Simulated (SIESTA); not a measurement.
**Energy of Li2S along an even scaling of the cell**

System: Li2S (Fm-3m, 3 atoms in the cell).
Method: Kohn-Sham DFT of a periodic cell, PBE, PseudoDojo 0.4 standard, converted to PSML, no spin polarisation (SIESTA 5.4.2).

The 7 runs differ only in the geometry, by an even scaling of the cell at fixed fractional positions. The structure derives from an entry of the Crystallography Open Database.

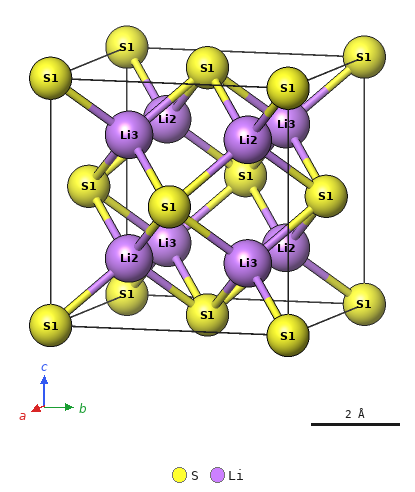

Figure 1. The structure of run 4 (ball-and-stick view of the cell 4 times as large as that of the calculation, set on its symmetry axes, seen slightly off an axis; atoms are numbered from 1 in the order of the input).

### Input of run 4
```
SystemName                      Li2S
SystemLabel                     Li2S
NumberOfSpecies                 2
NumberOfAtoms                   3
%block ChemicalSpeciesLabel
  1  16 S
  2   3 Li
%endblock ChemicalSpeciesLabel

LatticeConstant                 1.0 Ang
%block LatticeVectors
     0.0000000000     2.8445000000     2.8445000000
     2.8445000000     0.0000000000     2.8445000000
     2.8445000000     2.8445000000     0.0000000000
%endblock LatticeVectors
AtomicCoordinatesFormat         Fractional
%block AtomicCoordinatesAndAtomicSpecies
     0.0000000000     0.0000000000     0.0000000000  1  S
     0.7500000000     0.7500000000     0.7500000000  2  Li
     0.2500000000     0.2500000000     0.2500000000  2  Li
%endblock AtomicCoordinatesAndAtomicSpecies

%block kgrid.MonkhorstPack
    8   0   0  0.0
    0   8   0  0.0
    0   0   8  0.0
%endblock kgrid.MonkhorstPack
XC.Functional                   GGA
XC.Authors                      PBE
PAO.BasisSize                   DZP
PAO.EnergyShift                 0.002 Ry
Mesh.Cutoff                     800 Ry
OccupationFunction              FD
ElectronicTemperature           0.05 eV
MaxSCFIterations                120
SCF.MustConverge                false
SCF.Mixer.Method                Pulay
SCF.Mixer.Weight                0.25
SCF.Mixer.History               8
SCF.DM.Tolerance                5.0e-05
SCF.H.Tolerance                 1.0e-03 eV
WriteForces                     true
Charge.Mulliken                 end
Charge.Hirshfeld                end
Charge.Voronoi                  end
SaveRho                         true
SaveElectrostaticPotential      true
%block PAO.PolarizationScheme
  Li non-perturbative
%endblock PAO.PolarizationScheme
%block PAO.Basis
  Li 3
  n=1 0 1
    2.890
  n=2 0 2
    9.500 0.000
  n=2 1 1
    9.500
%endblock PAO.Basis
```

Command:
```bash
siesta < Li2S.fdf > Li2S.out 2>&1
```

Lattice vectors (Å) and fractional positions of run 4:
```
   0.000000    2.844500    2.844500
   2.844500    0.000000    2.844500
   2.844500    2.844500    0.000000
S   0.000000  0.000000  0.000000
Li  0.750000  0.750000  0.750000
Li  0.250000  0.250000  0.250000
```

Run 3 has the same physical settings and fractional positions; its lattice vectors (Å) are:
```
   0.000000    2.825409    2.825409
   2.825409    0.000000    2.825409
   2.825409    2.825409    0.000000
```

### Results, with one run withheld

| run | volume per atom (Å³) | free energy per atom, from the lowest run given (meV) | pressure (GPa) | gap on the mesh (eV) |
| --- | --- | --- | --- | --- |
| 1 | 14.423 | 19.31 | 4.42 | 3.35 |
| 2 | 14.730 | 11.84 | 3.38 | 3.37 |
| 3 | 15.037 | ? | ? | ? |
| 4 | 15.344 | 2.69 | 1.47 | 3.41 |
| 5 | 15.650 | 0.63 | 0.69 | 3.43 |
| 6 | 15.957 | 0.00 | −0.03 | 3.45 |
| 7 | 16.264 | 0.76 | −0.75 | 3.46 |

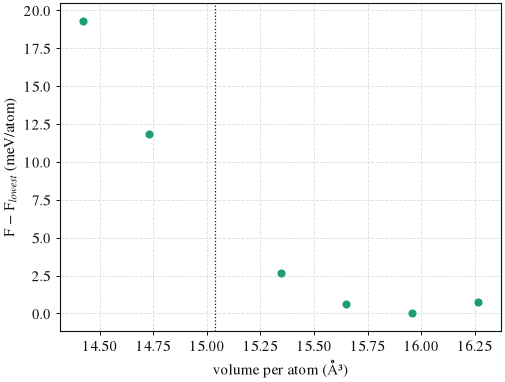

Figure 2. Free energy per atom of the runs given; the dotted line marks run 3.

What should run 3 give?

A cubic polynomial in V^(−2/3) (the Birch–Murnaghan form), fitted to the 6 runs given, misses them by at most 0.02 meV per atom. With x = V^(−2/3) − 0.16175 Å⁻², it reads F = 2.4282 + 1255.1 x + 1.6343e+05 x² + 32727 x³ (meV per atom). At run 3 it gives 6.37 meV per atom, and the run itself gives 6.35. The slope of the fit gives a pressure −dF/dV of 2.38 GPa there, and the run prints 2.37 GPa. The fit has its minimum at 15.937 Å³ per atom, where V d²F/dV² gives 36.3 GPa: the bulk modulus at this level, since symmetry fixes the shape and the positions. The gap on the mesh goes, without turning, from 3.35 eV in run 1 to 3.46 eV in run 7; run 3 has 3.39 eV. These are gaps of this functional on this mesh, which can miss the band edges; they aren't the measured gap.

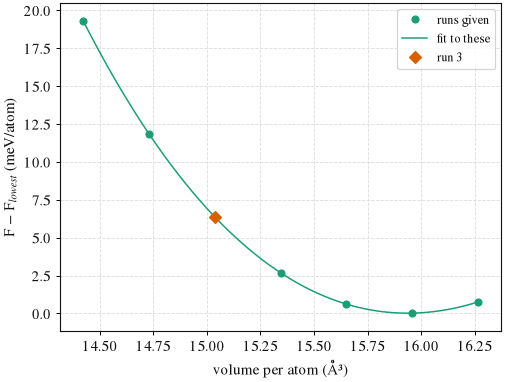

Figure 3. The fit and the withheld run.

### Some lines of the output (run 3)
```
[...]
outcell: Cell volume (Ang**3)        :     45.1101
stepf: Fermi-Dirac step function
siesta: Etot    =      -695.890629
siesta: FreeEng =      -695.890629
        iscf     Eharris(eV)        E_KS(eV)     FreeEng(eV)     dDmax    Ef(eV) dHmax(eV)
siesta: E_KS(eV) =             -696.0843
siesta: E_KS - E_eggbox =      -696.0843
siesta: Etot    =      -696.084324
siesta: FreeEng =      -696.084324
siesta:         Fermi =      -7.068312
siesta: Cell volume =         45.110110 Ang**3
    Orbital volume contribution        =           3.891871 eV
```

Notes: Points of doubt noted for this run: mulliken charges mean little with such far-reaching orbitals. With a small basis of atomic orbitals these values can differ much from converged plane-wave results.

Timing: 7 timed runs behind this (PBE single point; inputs of 3 atoms) took 37 to 43 s of wall time each (median 42 s), on one thread of Arm Neoverse V2. Launch command of the longest: `siesta Li2S.fdf > Li2S.out 2>&1`. The hosts were shared with other jobs, which can slow a run.
